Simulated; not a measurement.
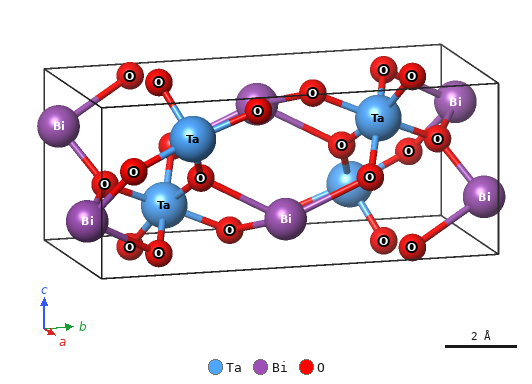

A ball-and-stick rendering, viewed slightly off an axis. The conventional unit cell is drawn as a box.

The composition is TaBiO4.

Question: Describe the environment of the Ta atoms.

Answer: Each Ta has six O in a distorted octahedral arrangement at about 2.0 Å.

Question: What kind of network do the bonds form?

Answer: The bonds build a three-dimensional framework.

The structure comes from a structure as deposited in the Crystallography Open Database. Earlier steps of the study may have refined or changed the cell and positions. It was run through an electronic-structure code as a DFT input.

At this level of theory the cell isn't at rest (compressed, at 5 GPa and force components up to 2.3 eV/Å), so its distances can differ from those at equilibrium, the more so the softer the solid.

Timing: the run behind this (24 atoms in its input) needed 82 s of wall time on one thread of Arm Neoverse V1, with a peak memory of 0.99 GiB. The host was shared with other jobs. The program was a development build.
